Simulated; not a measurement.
# Zr2Ni: 5 runs along one coordinate

System: Zr2Ni (I4/mcm, 6 atoms in the cell).
Method: DFT PBEsol, scalar-relativistic, plane waves, PAW, spin-polarised.

The 5 runs differ only in the geometry, by an even scaling of the cell at fixed fractional positions. The structure derives from an entry of the Crystallography Open Database.

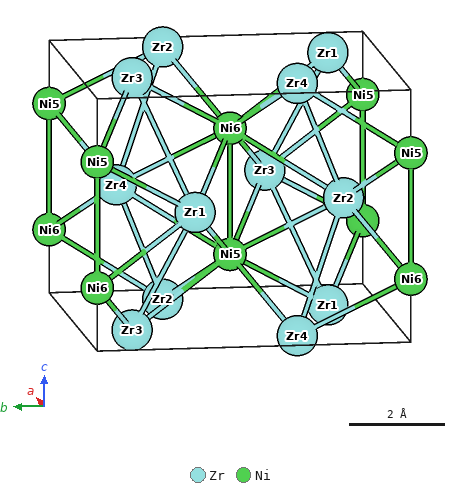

Figure 1. The structure of run 3 (ball-and-stick view of the cell 2 times as large as that of the calculation, set on its symmetry axes, seen at an oblique angle; atoms are numbered from 1 in the order of the input). An atom can appear more than once, as a periodic image.

### Input of run 3
```yaml
crystal:
  lattice:
    - [-3.3631784298, 3.3631784298, 2.7213861588]
    - [3.3631784298, -3.3631784298, 2.7213861588]
    - [3.3631784298, 3.3631784298, -2.7213861588]
  atoms:
    - { symbol: Zr, position: [0.1629, 0.6629, 0.8258] }
    - { symbol: Zr, position: [0.6629, 0.8371, 0.5] }
    - { symbol: Zr, position: [0.8371, 0.3371, 0.1742] }
    - { symbol: Zr, position: [0.3371, 0.1629, 0.5] }
    - { symbol: Ni, position: [0.75, 0.75, 0.0], spin: 3.5 }
    - { symbol: Ni, position: [0.25, 0.25, 0.0], spin: 3.5 }
basis:
  ecutwfc: 420
kpoints:
  mp_grid: { grid: [10, 10, 10] }
hamiltonian:
  xc: pbesol
scf:
  occupations: { method: gaussian, width: 0.1 }
  lower_state_search: "off"
output:
  forces: true
  stress: true
  eigenvalues: true
  populations: true
magnetization:
  spin_polarized: true
```

Command:
```bash
dft run input.yaml --threads 1 --pin off --max-ram 2560MiB --backend cpu --events-out ev --progress --plain --runs-dir out
```

Run 2 differs from it as follows:
```diff
-    - [-3.3631784298, 3.3631784298, 2.7213861588]
-    - [3.3631784298, -3.3631784298, 2.7213861588]
-    - [3.3631784298, 3.3631784298, -2.7213861588]
+    - [-3.3020161254, 3.3020161254, 2.6718954012]
+    - [3.3020161254, -3.3020161254, 2.6718954012]
+    - [3.3020161254, 3.3020161254, -2.6718954012]
```

### Results, with one run withheld

| run | volume per atom (Å³) | free energy per atom, from the lowest run given (meV) | pressure (GPa) |
| --- | --- | --- | --- |
| 1 | 18.322 | 0.00 | −4.32 |
| 2 | 19.422 | ? | ? |
| 3 | 20.521 | 137.56 | −14.69 |
| 4 | 21.987 | 292.08 | −18.80 |
| 5 | 23.819 | 526.84 | −21.95 |

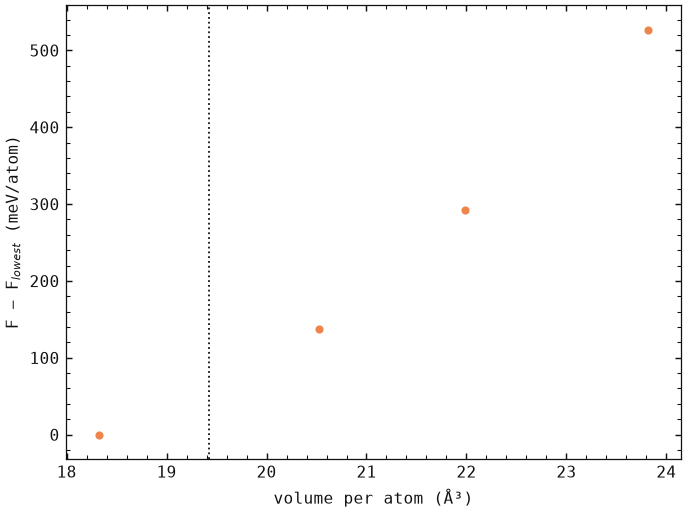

Figure 2. Free energy per atom of the runs given; the dotted line marks run 2.

What should run 2 give?

A quadratic polynomial in V^(−2/3) (the Birch–Murnaghan form), fitted to the 4 runs given, misses them by at most 0.04 meV per atom. With x = V^(−2/3) − 0.13138 Å⁻², it reads F = 183.76 − 24290 x + 7.6738e+05 x² (meV per atom). At run 2 it gives 51.06 meV per atom, and the run itself gives 51.13. The slope of the fit gives a pressure −dF/dV of −10.29 GPa there, and the run prints −10.28 GPa. The fit has no minimum inside this range.

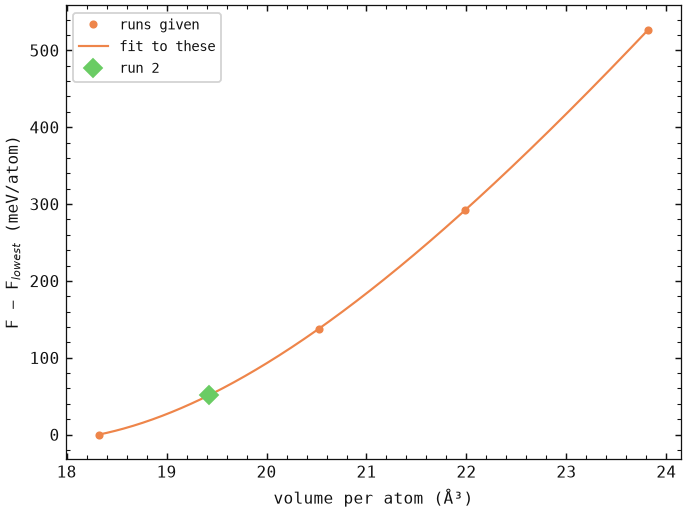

Figure 3. The fit and the withheld run.

### Output, shortened to warnings, some set-up lines, iterations and results (run 2)
```
WARN: the starting moments were not kept: the SCF closed with an absolute magnetisation of 1.1e-5 μB, where they sum to 7 μB in size (2 sites). That is at most 0.1 of that sum. Measured as dr2_m measures the in/out step, that magnetisation stands 1.0e-11 eV from none, at or under the dr2_threshold of 1.0e-7 eV: it is no larger than a step whose dr2_m would equal this threshold. The system may …
Basis set: ecut = 420 eV, 2209 PW (Γ), exchange–correlation on 72×72×72 points (8 copies of the dense FFT grid, shifted against one another)
Symmetry: 16 space group operations
k-points: 102 of 1000
Initial density: superposition of atomic densities (chi_scale 0.1, normalization cell, long waves kept (reshape's long-wave potential 0.00 eV rms))
[...]
SCF iter   1: F=—  HF=-28124.051538 eV  |F-HF|=—  |Δ(HF+E_count)|=         —  Δρ=1.59e-1 (↑1.59e-1 ↓1.93e-2)  dr2=2.83e1  dr2_m=6.69e0  M=3.544 μB ∫|m|=4.338 μB  β_m=0.30  …
SCF iter   2: F=—  HF=-28127.251837 eV  |F-HF|=—  |Δ(HF+E_count)|=    3.20e0  Δρ=2.57e-1 (↑6.07e-2 ↓2.57e-1)  dr2=3.67e1  dr2_m=2.60e1  M=0.732 μB ∫|m|=1.069 μB  β_m=0.30  …
SCF iter   3: F=—  HF=-28125.261137 eV  |F-HF|=—  |Δ(HF+E_count)|=    1.99e0  Δρ=1.30e-1 (↑6.21e-2 ↓1.30e-1)  dr2=5.36e0  dr2_m=9.66e0  M=0.873 μB ∫|m|=1.544 μB  β_m=0.30  …
SCF iter   4: F=—  HF=-28125.549094 eV  |F-HF|=—  |Δ(HF+E_count)|=   2.88e-1  Δρ=7.59e-2 (↑7.59e-2 ↓4.10e-2)  dr2=1.17e0  dr2_m=3.60e0  M=1.018 μB ∫|m|=1.923 μB  β_m=0.30  …
SCF iter   5: F=—  HF=-28125.687084 eV  |F-HF|=—  |Δ(HF+E_count)|=   1.38e-1  Δρ=5.94e-2 (↑4.79e-2 ↓5.94e-2)  dr2=1.60e-1  dr2_m=3.07e0  M=0.687 μB ∫|m|=1.487 μB  β_m=0.30  …
[... 11 lines ...]
SCF iter  17: F=—  HF=-28126.244193 eV  |F-HF|=—  |Δ(HF+E_count)|=   3.45e-6  Δρ=5.26e-5 (↑4.90e-5 ↓5.26e-5)  dr2=9.50e-6  dr2_m=9.58e-8  M=-0.002 μB ∫|m|=0.002 μB  β_m=0.88  …
SCF iter  18: F=-28126.244193 eV  HF=-28126.244193 eV  |F-HF|=2.74e-8  |Δ(HF+E_count)|=   2.14e-7  Δρ=4.84e-6 (↑4.84e-6 ↓3.21e-6)  dr2=5.42e-8  dr2_m=2.42e-9  M=-0.000 μB …
SCF iter  19: F=-28126.244193 eV  HF=-28126.244193 eV  |F-HF|=1.68e-8  |Δ(HF+E_count)|=   8.95e-9  Δρ=2.84e-6 (↑2.84e-6 ↓1.79e-6)  dr2=1.89e-8  dr2_m=5.53e-10  M=-0.000 μB …
SCF iter  20: F=-28126.244193 eV  HF=-28126.244193 eV  |F-HF|=3.49e-10  |Δ(HF+E_count)|=  7.28e-11  Δρ=3.91e-7 (↑3.51e-7 ↓3.91e-7)  dr2=4.83e-10  dr2_m=1.03e-11  M=-0.000 μB …
SCF 1 converged in 20 iterations: F = -28126.244193 eV  dr2 = 4.83e-10
SCF converged after 20 iterations
Magnetization: -0.0000 μB (42.0000 up, 42.0000 down)
Absolute magnetization: 0.0000 μB (∫|ρ↑−ρ↓|, with the PAW one-centre terms)
Spin contamination: 0.0000 ħ² per cell (⟨S²⟩ above its minimum at these occupations)
Per-site moments (μB) at R_I (Å): [(-3.538725166861384e-7, 1.1592752646678126), (-3.538725164307059e-7, 1.1592752646678126), (-3.538725164041251e-7, 1.1592752646678126), (-3.53872516303789e-7, 1.1592752646678126), (-8.47960629642519e-7, 1.1021568529949999), (-8.479606299904516e-7, …
Free energy (F): -28126.244193 eV
Harris-Foulkes:  -28126.244193 eV  (|F-HF|=3.49e-10)
Internal energy: -28126.208522 eV  (E = F + TS)
E sigma→0 (E₀):  -28126.226357 eV
Entropy (-TS):   -0.035671 eV (-5.945 meV/atom)
Fermi energy:    14.185535 eV
--- Per-component energies (eV) ---
  E_band       = -1076.992694
  E_kinetic    = 1891.808484
  E_local      = -11874.963268  (includes V_loc(G=0)·N_el)
  E_nonlocal   = 1596.574861
  E_hartree    = 4829.174102
  E_xc         = -808.267957
  E_vxc        = -976.647905  (∫ρ·V_xc dr)
  E_paw        = -14789.061070  (= ΣΔE_a)
  E_vpaw       = -1372.116878  (= ΣTr[D̂ρ^β])
  E_aug_tail   = 0.001113  (compensation charges beyond the density's cutoff)
  E_ewald      = -8972.532247
  E_core_change = 1.057459  (= ΣΔE_core)
  E_smearing   = -0.035671  (= −TS)
  E_closure    = -0.000000  (closes the sum)
  Σ components = -28126.244193   (vs F -28126.244193, Δ=0.00e0)
--- Forces (eV/Å), atoms counted from 1 ---
  atom   1  Zr     0.12418804     0.12418804     0.00000000
  atom   2  Zr    -0.12418804     0.12418804    -0.00000000
  atom   3  Zr    -0.12418804    -0.12418804     0.00000000
  atom   4  Zr     0.12418804    -0.12418804    -0.00000000
  atom   5  Ni    -0.00000000     0.00000000     0.00000000
  atom   6  Ni    -0.00000000     0.00000000     0.00000000
  max |Σ_I F_I| component: 2.08e-17 eV/Å
--- Stress (GPa, compression-positive) ---
      -10.262502       0.000000      -0.000000
        0.000000     -10.262502       0.000000
        0.000000      -0.000000     -10.319831
  P = ⅓ Tr σ = -10.2816 GPa (-102.816 kbar)
--- Löwdin populations: 6 sites ---
  site symbol       q [e]    m [muB]
     0     Zr     11.9692    -0.0000
     1     Zr     11.9692    -0.0000
     2     Zr     11.9692    -0.0000
     3     Zr     11.9692    -0.0000
     4     Ni     17.7221    -0.0000
     5     Ni     17.7221    -0.0000
  spilling = 0.008085 (of n_electrons = 84.000000)
```

Warnings of the run: some starting moments were not kept.

Timing: 5 timed runs behind this (PBEsol single point; inputs of 6 atoms) needed 2 to 2.5 min of wall time each (median 2 min), on one thread of Intel Xeon at 2.8 GHz (Skylake/Cascade Lake). The hosts were shared with other jobs. The program was a development build.
